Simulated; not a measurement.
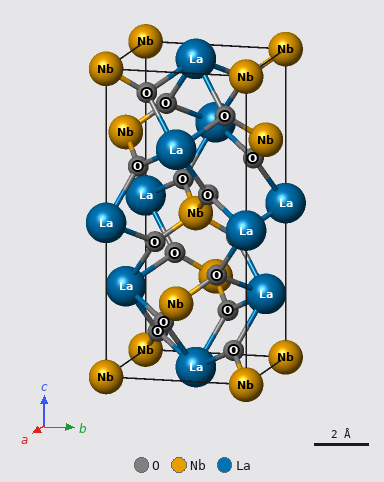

Shown here is a ball-and-stick view of the crystal, taken slightly off an axis. Atoms at the boundary of the drawn cell (a repeat of the simulation cell) (the box) are drawn once for each face, edge or corner they touch.

LaNbO4, a = 5.430 Å, b = 5.434 Å, c = 11.740 Å, α = 90.00°, β = 90.00°, γ = 90.04°. Within 0.01 Å the space group is I4_1/a (No. 88), body-centred tetragonal. Origin of the cell: a structure as deposited in the Crystallography Open Database. Earlier steps of the study may have refined or changed the cell and positions. It was run through an electronic-structure code as a DFT input.

This one geometry was computed with an electronic-structure code (DFT, plane waves, PAW) at five levels of theory: PBE, LDA, PBE with spin-orbit coupling, r2SCAN and PBEsol.

> Which level gives the highest pressure at this volume, and what does that say about its equilibrium volume?

Highest: PBE (0.0 GPa) and PBE with spin-orbit coupling (0.0 GPa), which points to the largest equilibrium volume. Lowest, with the smallest volume: LDA (-9.1 GPa). Levels within 0.5 GPa of each other can't be told apart.

> How does the band gap change with the level of theory?

LDA: a gap of 4.09 eV on the k-mesh; PBEsol: a gap of 4.12 eV on the k-mesh; PBE with spin-orbit coupling: a gap of 4.15 eV on the k-mesh; PBE: a gap of 4.15 eV, indirect; r2SCAN: a gap of 4.62 eV on the k-mesh.

> Collect the results in a table.

| level | cutoff (eV) | k-mesh of the run's cell | gap (eV) | pressure (GPa) |
| --- | --- | --- | --- | --- |
| PBE | 420 | 6×6×6 | 4.15 | 0.0 |
| LDA | 420 | 6×6×6 | 4.09 | -9.1 |
| PBE with spin-orbit coupling | 420 | 6×6×6 | 4.15 | 0.0 |
| r2SCAN | 500 | 6×6×6 | 4.62 | -2.8 |
| PBEsol | 420 | 6×6×6 | 4.12 | -5.1 |

Gaps are taken on the k-mesh, the band path or extra points of each run.

Wall-clock times with 12 atoms in the input: LDA single point, 17 s; PBEsol single point, 17 s; r2SCAN single point, 38 s; PBE single point, 69 s; PBE single point with spin-orbit coupling, 3.2 min. They ran on 4 threads of Arm Neoverse V1. Launch command: `dft run input.yaml --threads 4 --pin off --max-ram 8192MiB --backend cpu --events-out ev --progress --plain --runs-dir out`. This isn't a like-for-like benchmark. The hosts were shared with other jobs. The program was a development build.
